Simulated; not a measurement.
# What a change does: density-of-states calculation on CdHgTe₂

System: CdHgTe₂ (4 atoms in the cell).
Method of run A: DFT PBE0 form with exact-exchange fraction 0.3, scalar-relativistic, plane waves, PAW, no spin polarisation.

The structure derives from a Materials Project entry. Text and figures count atoms from 1; the logs count them from 0 in places.

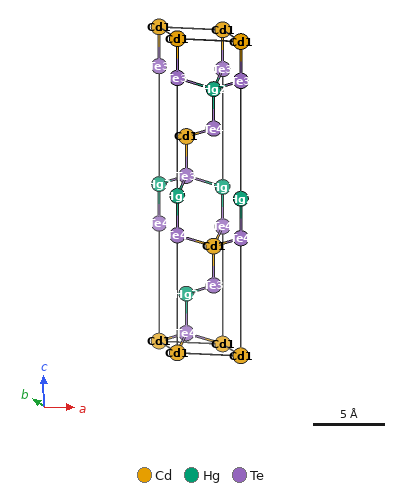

**Figure 1.** The structure as given in the input (ball-and-stick view of the cell 3 times as large as that of the calculation, set on its symmetry axes, seen slightly off an axis; atoms are numbered from 1 in the order of the input). An atom can appear more than once, as a periodic image.

The input, run A:
```yaml
crystal:
  lattice:
    - [2.3248451188, 1.3422499552, 7.575433581]
    - [-2.3248451188, 1.3422499552, 7.575433581]
    - [0.0, -2.6844999103, 7.575433581]
  atoms:
    - { symbol: Cd, position: [0.9997046123, 0.9997046123, 0.9997046123] }
    - { symbol: Hg, position: [0.5000197206, 0.5000197206, 0.5000197206] }
    - { symbol: Te, position: [0.1247371019, 0.1247371019, 0.1247371019] }
    - { symbol: Te, position: [0.6255385652, 0.6255385652, 0.6255385652] }
basis:
  ecutwfc: 420
  ecutrho_ratio: 4
kpoints:
  mp_grid: { grid: [4, 4, 4] }
hamiltonian:
  xc: { exchange: pbe, correlation: pbe, exx: { coeff: 0.3 } }
scf:
  occupations: { method: gaussian, width: 0.05 }
  n_extra_bands: 15
output:
  forces: true
  stress: true
  eigenvalues: true
  populations: true
  dos: { projected: true, de: 0.02 }
```

Launched with:
```bash
dft run input.yaml --threads 4 --pin off --max-ram 8192MiB --backend cpu --events-out ev --progress --plain --runs-dir out
```

Hardware: 4 threads of Arm Neoverse V1, 24 GiB of memory available, shared host.

Output, shortened to warnings, some set-up lines, iterations and results (run A):
```
Warning: output.stress: scf.convergence.dr2_threshold = 1e-7 eV (the SCF's general default) is looser than the 4e-10 eV advised for a printed stress (1e-10 eV for each atom of the cell: 4). What an SCF threshold leaves in a stress goes as its square root, and in the free energy as the threshold itself, and one threshold admits the most on a small cell: of the crystals measured, under no hybrid …
Warning: output.stress: scf.exx.energy_threshold = 1e-6 eV is looser than the 4e-8 eV advised for a stress under a hybrid functional (1e-8 eV for each atom of the cell: 4). Every SCF of the exchange loop can meet its threshold on dr2 while the loop round them stops early: no threshold on dr2 bounds what that leaves in the stress. Set scf.exx.energy_threshold to 4e-8 eV or tighter. The threshold …
Basis set: ecut = 420 eV, 2791 PW (Γ), FFT grids on a1−a3, a2−a3, a3, exchange–correlation on 64×64×108 points (8 copies of the dense FFT grid, shifted against one another)
Symmetry: 6 space group operations
k-points: 13 of 64 (time reversal used)
Initial density: superposition of atomic densities (neutral atoms: chi_scale 0, normalization atom), corrected by the library's trained network
[...]
SCF iter   1: F=—  HF=-36028.990350 eV  |F-HF|=—  |Δ(HF+E_count)|=         —  Δρ=2.16e-3  dr2=7.74e-3  ethr=1.77e-3  ⟨swp⟩=13.0  Hψ=3339  notcnv=0
SCF iter   2: F=—  HF=-36028.988987 eV  |F-HF|=—  |Δ(HF+E_count)|=   1.36e-3  Δρ=4.99e-4  dr2=8.12e-4  ethr=1.07e-5  ⟨swp⟩=3.5  Hψ=1629  notcnv=0  defer=1
SCF iter   3: F=—  HF=-36028.989020 eV  |F-HF|=—  |Δ(HF+E_count)|=   3.34e-5  Δρ=2.54e-4  dr2=1.94e-4  ethr=1.13e-6  ⟨swp⟩=3.1  Hψ=1357  notcnv=0
SCF iter   4: F=—  HF=-36028.989065 eV  |F-HF|=—  |Δ(HF+E_count)|=   4.42e-5  Δρ=1.24e-4  dr2=2.03e-5  ethr=2.69e-7  ⟨swp⟩=3.0  Hψ=1188  notcnv=0
SCF iter   5: F=—  HF=-36028.989104 eV  |F-HF|=—  |Δ(HF+E_count)|=   3.90e-5  Δρ=5.46e-5  dr2=5.25e-6  ethr=2.82e-8  ⟨swp⟩=3.0  Hψ=1296  notcnv=0
[... 27 lines ...]
SCF iter  10: F=-36042.089678 eV  HF=-36042.089678 eV  |F-HF|=4.37e-11  |Δ(HF+E_count)|=  1.46e-10  Δρ=2.18e-7  dr2=5.97e-11  ethr=2.50e-12 (applied; sched 1.02e-12)  …
SCF 4 converged in 10 iterations: F = -36042.089678 eV  dr2 = 5.97e-11
SCF iter   1: F=—  HF=-36042.089678 eV  |F-HF|=—  |Δ(HF+E_count)|=         —  Δρ=7.12e-7  dr2=6.18e-10  ethr=1.13e-10  ⟨swp⟩=8.2  Hψ=1745  notcnv=0
SCF iter   2: F=-36042.089678 eV  HF=-36042.089678 eV  |F-HF|=8.73e-11  |Δ(HF+E_count)|=  5.82e-10  Δρ=3.39e-7  dr2=1.12e-10  ethr=2.43e-12 (applied; sched 1.00e-12)  …
SCF 5 converged in 2 iterations: F = -36042.089678 eV  dr2 = 1.12e-10
  Residual-converged pass: ⟨swp⟩=3.1  Hψ=1562  notcnv=0  max |occ|·‖R‖ = 2.5e-7 eV (tolerance 2.7e-7 eV)  dr2=1.13e-10  dr2_onsite=1.51e-11  max |Δocc| = 2.4e-97
hybrid outer 4: dexx = +4.055e-10 eV, tail = 2.61e-10 eV, Δε = 4.30e-5 eV (about 8.03e-6 eV left of the loop's levels), ΔF = 7.13e-5 eV/Å (tail 1.87e-4)
hybrid SCF converged: 4 outer / 23 inner (+9 warm-up), last move |dexx| = 4.06e-10 eV, tail = 2.61e-10 eV
Stability not checked: this state was not tested for a lower state beside it, because the functional holds exact exchange (a hybrid, or Hartree-Fock), whose exchange loop this test does not read (fock_operator; see scf.lower_state_search)
Free energy (F): -36042.089678 eV
Frozen-core exchange: fock
Harris-Foulkes:  -36042.089678 eV  (|F-HF|=8.73e-11)
Internal energy: -36042.089678 eV  (E = F + TS)
E sigma→0 (E₀):  -36042.089678 eV
Fermi energy:    7.226781 eV
--- Per-component energies (eV) ---
  E_band       = -1842.240685
  E_kinetic    = 1468.178021
  E_local      = -10423.268576  (includes V_loc(G=0)·N_el)
  E_nonlocal   = -512.783448
  E_hartree    = 5157.531829
  E_xc         = -466.761270
  E_vxc        = -500.424359  (∫ρ·V_xc dr)
  E_exx        = -343.563784  (= α·E_x^exact, valence–valence)
  E_paw        = -23201.926774  (= ΣΔE_a)
  E_vpaw       = -1501.878689  (= ΣTr[D̂ρ^β])
  E_aug_tail   = 0.000523  (compensation charges beyond the density's cutoff)
  E_ewald      = -7716.146430
  E_core_change = -3.349769  (= ΣΔE_core)
  E_smearing   = -0.000000  (= −TS)
  E_closure    = 0.000000  (closes the sum)
  Σ components = -36042.089678   (vs F -36042.089678, Δ=0.00e0)
--- Forces (eV/Å), atoms counted from 1 ---
  atom   1  Cd    -0.00000000    -0.00000000    -0.00058499
  atom   2  Hg     0.00000000     0.00000000     0.03960194
  atom   3  Te     0.00000000     0.00000000     0.03685971
  atom   4  Te     0.00000000    -0.00000000    -0.07589059
  max |Σ_I F_I| component: 1.39e-5 eV/Å
--- Stress (GPa, compression-positive) ---
       -0.310089       0.000000       0.000000
        0.000000      -0.310089      -0.000000
        0.000000      -0.000000      -0.544470
  P = ⅓ Tr σ = -0.3882 GPa (-3.882 kbar)
--- Löwdin populations: 4 sites ---
  site symbol       q [e]
     0     Cd     18.7975
     1     Hg     18.9554
     2     Te     16.8639
     3     Te     16.9543
  spilling = 0.005958 (of n_electrons = 72.000000)
```

The input of run B differs as follows (lines with − go, lines with + come):
```diff
-  xc: { exchange: pbe, correlation: pbe, exx: { coeff: 0.3 } }
+  xc: { preset: hse06, exx: { coeff: 0.35, omega: 0.1 } }
```

How does run B compare with run A?

The total energies belong to different methods, so their difference says nothing on which is more stable or more accurate. The gap on the mesh goes from 1.40 to 1.23 eV. The pressure goes from −0.39 to −0.65 GPa. The SCF takes 33 iterations against 32.

Output, shortened to warnings, some set-up lines, iterations and results (run B):
```
Warning: output.stress: scf.convergence.dr2_threshold = 1e-7 eV (the SCF's general default) is looser than the 4e-10 eV advised for a printed stress (1e-10 eV for each atom of the cell: 4). What an SCF threshold leaves in a stress goes as its square root, and in the free energy as the threshold itself, and one threshold admits the most on a small cell: of the crystals measured, under no hybrid …
Warning: output.stress: scf.exx.energy_threshold = 1e-6 eV is looser than the 4e-8 eV advised for a stress under a hybrid functional (1e-8 eV for each atom of the cell: 4). Every SCF of the exchange loop can meet its threshold on dr2 while the loop round them stops early: no threshold on dr2 bounds what that leaves in the stress. Set scf.exx.energy_threshold to 4e-8 eV or tighter. The threshold …
Basis set: ecut = 420 eV, 2791 PW (Γ), FFT grids on a1−a3, a2−a3, a3, exchange–correlation on 64×64×108 points (8 copies of the dense FFT grid, shifted against one another)
Symmetry: 6 space group operations
k-points: 13 of 64 (time reversal used)
Initial density: superposition of atomic densities (neutral atoms: chi_scale 0, normalization atom), corrected by the library's trained network
[...]
SCF iter   1: F=—  HF=-36028.992063 eV  |F-HF|=—  |Δ(HF+E_count)|=         —  Δρ=2.41e-3  dr2=8.98e-3  ethr=1.77e-3  ⟨swp⟩=13.1  Hψ=3331  notcnv=0
SCF iter   2: F=—  HF=-36028.990251 eV  |F-HF|=—  |Δ(HF+E_count)|=   1.81e-3  Δρ=5.36e-4  dr2=9.31e-4  ethr=1.25e-5  ⟨swp⟩=3.6  Hψ=1625  notcnv=0  defer=1
SCF iter   3: F=—  HF=-36028.990250 eV  |F-HF|=—  |Δ(HF+E_count)|=   1.10e-6  Δρ=2.68e-4  dr2=2.14e-4  ethr=1.29e-6  ⟨swp⟩=3.0  Hψ=1354  notcnv=0
SCF iter   4: F=—  HF=-36028.990290 eV  |F-HF|=—  |Δ(HF+E_count)|=   3.95e-5  Δρ=1.29e-4  dr2=2.20e-5  ethr=2.91e-8  ⟨swp⟩=2.5  Hψ=2332  notcnv=0
SCF iter   5: F=—  HF=-36028.990327 eV  |F-HF|=—  |Δ(HF+E_count)|=   3.78e-5  Δρ=5.75e-5  dr2=5.09e-6  ethr=2.91e-8  ⟨swp⟩=3.0  Hψ=1292  notcnv=0
[... 28 lines ...]
SCF iter  10: F=-36051.802986 eV  HF=-36051.802986 eV  |F-HF|=2.55e-10  |Δ(HF+E_count)|=  7.28e-11  Δρ=2.54e-7  dr2=3.11e-10  ethr=2.62e-12 (applied; sched 1.00e-12)  …
SCF 4 converged in 10 iterations: F = -36051.802986 eV  dr2 = 3.11e-10
SCF iter   1: F=—  HF=-36051.802986 eV  |F-HF|=—  |Δ(HF+E_count)|=         —  Δρ=9.20e-7  dr2=1.24e-9  ethr=1.83e-10  ⟨swp⟩=9.1  Hψ=1798  notcnv=0
SCF iter   2: F=-36051.802986 eV  HF=-36051.802986 eV  |F-HF|=2.40e-10  |Δ(HF+E_count)|=  9.46e-10  Δρ=4.82e-7  dr2=3.07e-10  ethr=2.85e-12 (applied; sched 1.61e-12)  …
SCF 5 converged in 2 iterations: F = -36051.802986 eV  dr2 = 3.07e-10
  Residual-converged pass: ⟨swp⟩=3.1  Hψ=1575  notcnv=0  max |occ|·‖R‖ = 2.5e-7 eV (tolerance 2.7e-7 eV)  dr2=3.16e-10  dr2_onsite=2.26e-11  max |Δocc| = 9.6e-78
hybrid outer 4: dexx = +5.466e-10 eV, tail = 6.81e-10 eV, Δε = 9.36e-5 eV (about 2.12e-5 eV left of the loop's levels), ΔF = 7.14e-5 eV/Å (tail 4.04e-4)
hybrid SCF converged: 4 outer / 24 inner (+9 warm-up), last move |dexx| = 5.47e-10 eV, tail = 6.81e-10 eV
Stability not checked: this state was not tested for a lower state beside it, because the functional holds exact exchange (a hybrid, or Hartree-Fock), whose exchange loop this test does not read (fock_operator; see scf.lower_state_search)
Free energy (F): -36051.802986 eV
Frozen-core exchange: fock
Harris-Foulkes:  -36051.802986 eV  (|F-HF|=2.40e-10)
Internal energy: -36051.802986 eV  (E = F + TS)
E sigma→0 (E₀):  -36051.802986 eV
Fermi energy:    7.214480 eV
--- Per-component energies (eV) ---
  E_band       = -1863.388747
  E_kinetic    = 1468.163879
  E_local      = -10424.992470  (includes V_loc(G=0)·N_el)
  E_nonlocal   = -512.915781
  E_hartree    = 5160.519146
  E_xc         = -450.675102
  E_vxc        = -480.589401  (∫ρ·V_xc dr)
  E_exx        = -380.672931  (= α·E_x^exact, valence–valence)
  E_paw        = -23191.184303  (= ΣΔE_a)
  E_vpaw       = -1472.747688  (= ΣTr[D̂ρ^β])
  E_aug_tail   = 0.000522  (compensation charges beyond the density's cutoff)
  E_ewald      = -7716.146430
  E_core_change = -3.899516  (= ΣΔE_core)
  E_smearing   = -0.000000  (= −TS)
  E_closure    = 0.000001  (closes the sum)
  Σ components = -36051.802986   (vs F -36051.802986, Δ=-7.28e-12)
--- Forces (eV/Å), atoms counted from 1 ---
  atom   1  Cd     0.00000000    -0.00000000    -0.00258167
  atom   2  Hg     0.00000000     0.00000000     0.04070509
  atom   3  Te     0.00000000     0.00000000     0.05746968
  atom   4  Te     0.00000000    -0.00000000    -0.09553384
  max |Σ_I F_I| component: 5.93e-5 eV/Å
--- Stress (GPa, compression-positive) ---
       -0.569919       0.000000       0.000000
        0.000000      -0.569919      -0.000000
        0.000000      -0.000000      -0.796537
  P = ⅓ Tr σ = -0.6455 GPa (-6.455 kbar)
--- Löwdin populations: 4 sites ---
  site symbol       q [e]
     0     Cd     18.7851
     1     Hg     18.9431
     2     Te     16.8781
     3     Te     16.9692
  spilling = 0.005895 (of n_electrons = 72.000000)
```

The two runs side by side:

| quantity | run A | run B |
| --- | --- | --- |
| outcome | converged | converged |
| free energy per atom (eV) | −9010.5224 | −9012.9507 |
| gap on the mesh (eV) | 1.40 | 1.23 |
| pressure (GPa) | −0.39 | −0.65 |
| largest force (eV/Å) | 0.076 | 0.096 |
| SCF iterations | 32 | 33 |
| irreducible k-points | 13 | 13 |
| plane waves at Γ | 2791 | 2791 |
| wall time (shared host) | 85 s | 88 s |

For both runs: Warnings: the exchange loop's threshold is looser than advised for the stress; the SCF threshold is looser than advised for the printed stress. Spin–orbit coupling is left out, which matters for Hg.
